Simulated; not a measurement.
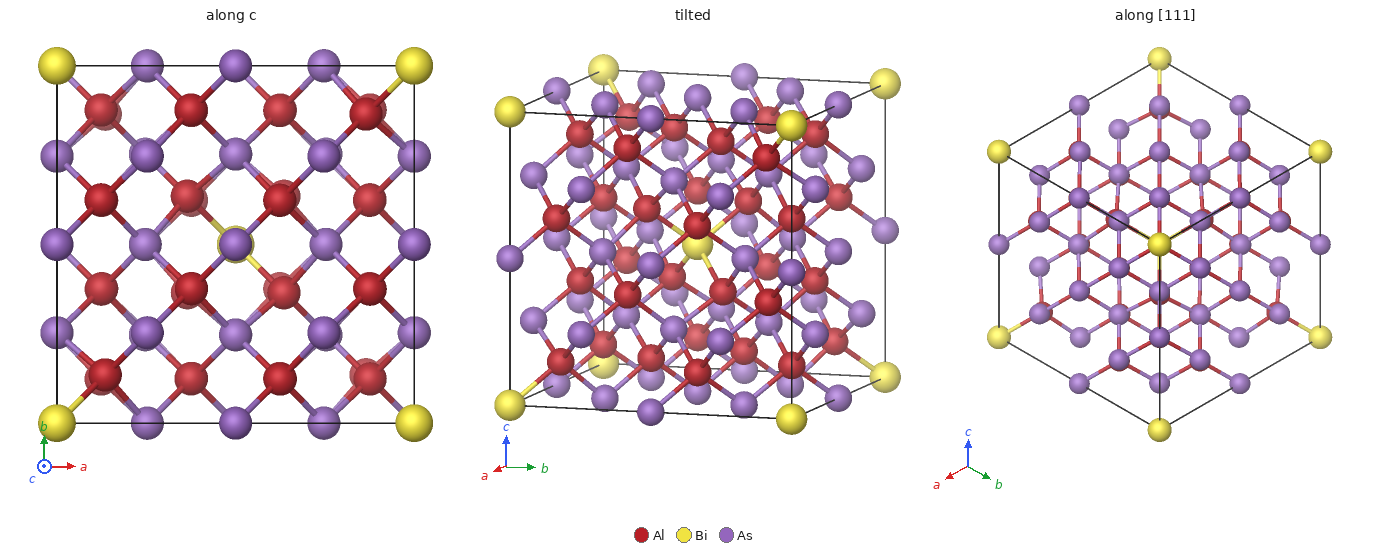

The image is a ball-and-stick drawing of a crystal, viewed along the c axis, slightly off an axis and along [111]. One drawn cell (a repeat of the simulation cell) is framed, with atoms on its boundary repeated. Cell: a = 11.456 Å, b = 11.456 Å, c = 11.456 Å, α = 90.00°, β = 90.00°, γ = 90.00°.

Give a description of the structure.

- The stoichiometry is Al$_{16}$BiAs$_{15}$.
- Within 0.01 Å the space group is I-43m (No. 217), body-centred cubic.
- It has 64 atoms to the cell (32 Al, 2 Bi, 30 As).
- The Bi atoms are each bonded to four Al in a tetrahedral arrangement at about 2.7 Å. Each As atom has four Al in a tetrahedral arrangement at about 2.5 Å around it.
- The bonds build a three-dimensional framework.

The starting point was a structure listed in the Materials Project, repeated into a supercell with a point defect put in. The atoms were relaxed in a fixed cell with the program, DFT PBE, scalar-relativistic, plane waves, PAW.

Timing: the PBE relaxation behind this (32 atoms in its input) took 4.6 min of wall time on 4 threads of Arm Neoverse V1, with a peak memory of 2.9 GiB. The host was shared, so the time is rough. The program was a development build.
